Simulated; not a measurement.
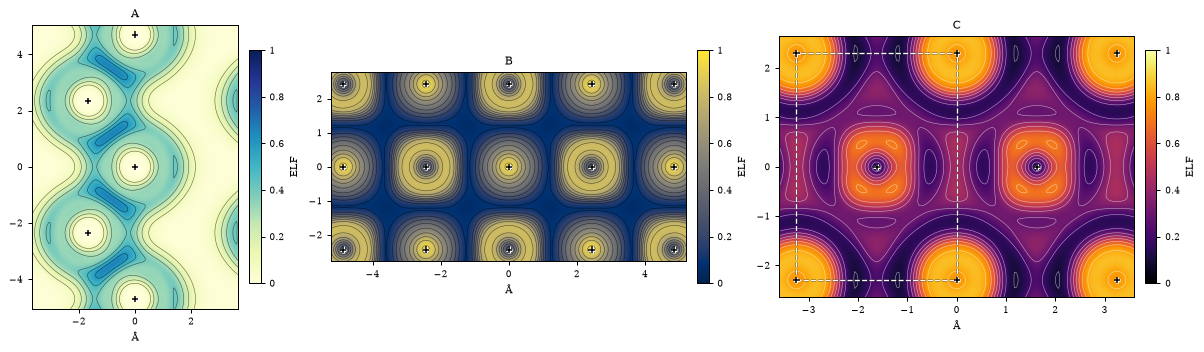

The electron localisation function of 3 systems, each on a plane through atoms (crosses mark nuclei in the plane).

The calculation used an electronic-structure code, DFT PBE, scalar-relativistic, plane waves, PAW.

System 1: Sn, the (011) plane of the conventional cell. Space group Fd-3m.

System 2: CdO, the (100) plane of the conventional cell. Space group Fm-3m; changed on purpose from its base cell (volume × 1.06); computed pressure about −6 GPa in this cell.

```yaml
crystal:
  lattice:
    - [4.86118, 0.00000, 0.00000]
    - [0.00000, 4.86118, 0.00000]
    - [0.00000, 0.00000, 4.86118]
  atoms:
    - { symbol: Cd, position: [0.00000, 0.00000, 0.00000] }
    - { symbol: Cd, position: [0.50000, 0.50000, 0.00000] }
    - { symbol: Cd, position: [0.50000, 0.00000, 0.50000] }
    - { symbol: Cd, position: [0.00000, 0.50000, 0.50000] }
    - { symbol: O, position: [0.50000, 0.00000, 0.00000] }
    - { symbol: O, position: [0.00000, 0.50000, 0.00000] }
    - { symbol: O, position: [0.00000, 0.00000, 0.50000] }
    - { symbol: O, position: [0.50000, 0.50000, 0.50000] }
```

System 3: HfRu, the (011̄) plane of the conventional cell. Space group Pm-3m; computed without spin polarisation.

Question: Match each panel to its system.

Answer: Panel A is system 1, Sn: the plane holds Sn. Sn–Sn (2.88 Å): the ELF peaks at about 0.65 between the atoms. Panel B is system 2, CdO: the plane holds Cd and O. Cd–O (2.43 Å): the ELF is about 0.10 at the midpoint (no localised pair shows between them). Panel C is system 3, HfRu: the plane holds Hf and Ru. Hf–Ru (2.81 Å): the ELF is about 0.25 at the midpoint (no localised pair shows between them).

Wall times with 2 atoms in the input: PBE single point (2 runs), 5 to 25 s each; PBE cell relaxation, 23 s. They ran on one thread of Arm Neoverse V1 or Arm Neoverse V2 (where recorded). Launch command: `dft run input.yaml --threads 1 --pin off --max-ram 2560MiB --backend cpu --events-out ev --progress --plain --runs-dir out`. Each time covers all that its run computed. Some hosts were shared, so the times are rough. The program was a development build.
